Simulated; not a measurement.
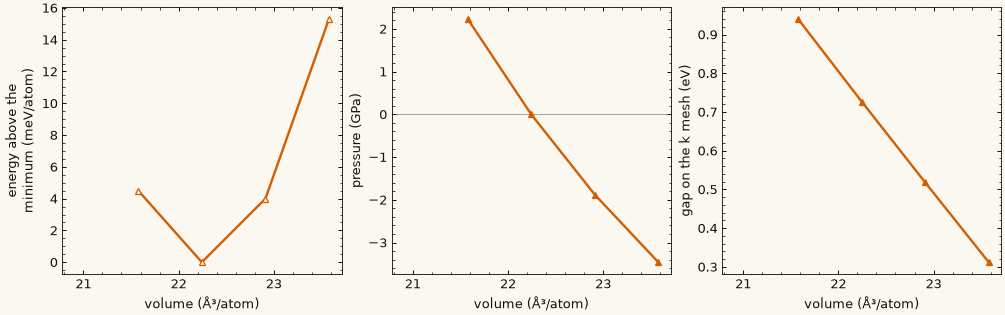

The picture above shows the energy above the minimum, pressure and gap on the k mesh against volume for Ga₂AsP, space group R3m (No. 160).

Starting cell:
```xyz
4
Lattice="1.9882 1.1479 6.4981 -1.9882 1.1479 6.4981 0.0000 -2.2957 6.4981" Properties=species:S:1:pos:R:3 pbc="T T T"
Ga    0.0000    0.0000   19.4448
Ga    0.0000    0.0000    9.7985
P     0.0000    0.0000   12.1848
As    0.0000    0.0000    2.4339
```

How it was computed, with an electronic-structure code: third-order Birch-Murnaghan fit to density functional energies at scaled volumes of the given relaxed cell, shape and atoms relaxed at each volume (as far as symmetry leaves them free); energies count from the fitted minimum; plane waves with PAW datasets, Γ-centred k mesh. Level: PBE, no spin polarisation.

wave cutoff 420 eV; k mesh 12×12×12; occupations Gaussian; smearing width 0.02 eV.

The point at volume 20.910 Å³/atom is left out of the plot. What does the calculation give there?

```
volume (Å³/atom)  energy above the minimum (meV/atom)  pressure (GPa)  gap on the k mesh (eV)
          20.910                                 19.1            4.86                   1.140
```

Note: a crossing between the sampled k points may be missed.

Wall time of the runs with 4 atoms in the input, where recorded: PBE cell relaxation, 1.9 min on one thread of Arm Neoverse V1; PBE fixed-volume relaxation (4 runs), 2.8 to 3.3 min each on one thread of Intel Xeon at 2.7 GHz. Each time covers all that its run computed. The hosts were shared, so the times are rough. The program was a development build.
